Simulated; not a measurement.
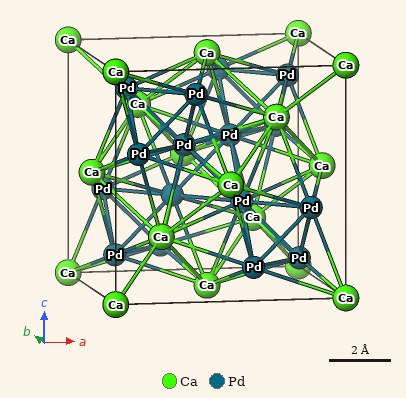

The image is a ball-and-stick drawing of a crystal, viewed slightly off an axis. The edges of the conventional unit cell are marked. Cell: a = 7.74 Å, b = 7.74 Å, c = 7.74 Å, α = 90.00°, β = 90.00°, γ = 90.00°.

The structure comes from a structure listed in the Materials Project. Earlier steps of the study may have refined or changed the cell and positions. It went into a calculation with the program.

Q: What is this?

A: The material is CaPd$_{2}$. The lattice is face-centred cubic and the space group Fd-3m (No. 227). Structure type: cubic Laves phase (C15, MgCu₂ type). Content of the cell: 8 Ca, 16 Pd (Z = 8). The neighbours of Ca are twelve Pd and four Ca (about 3.2 Å to Pd, 3.4 Å to Ca). Pd is coordinated by six Ca and six Pd (about 3.2 Å to Ca, 2.7 Å to Pd). The bonds build a three-dimensional framework.

Level of theory and settings: unnamed code, DFT r2SCAN, scalar-relativistic, plane waves, PAW, a basis cut at 500 eV, k-points about 0.18 Å⁻¹ apart, Gaussian smearing of 0.1 eV, no spin polarisation.

Q: Predict the gap.

A: A metal: bands cross the Fermi level.

Q: What charge does Bader's analysis assign to each element?

A: Ca +1.39 e; Pd -0.69 e.

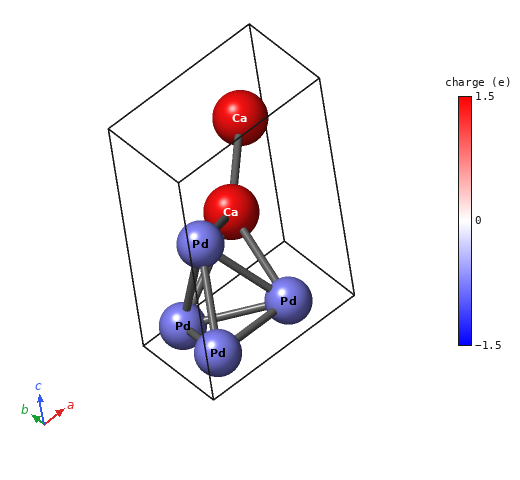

The atoms coloured by those charges. The run's cell of 6 atoms is drawn, so axes and origin can differ from the first picture.

Q: Has the structure come to rest?

A: No. All forces vanish to within 0.01 eV/Å. The pressure is -2.7 GPa, so the cell would contract.

Cost: the r2SCAN single point behind this (6 atoms in its input) took 1.9 min on one thread (processor not recorded). The program was a development build.
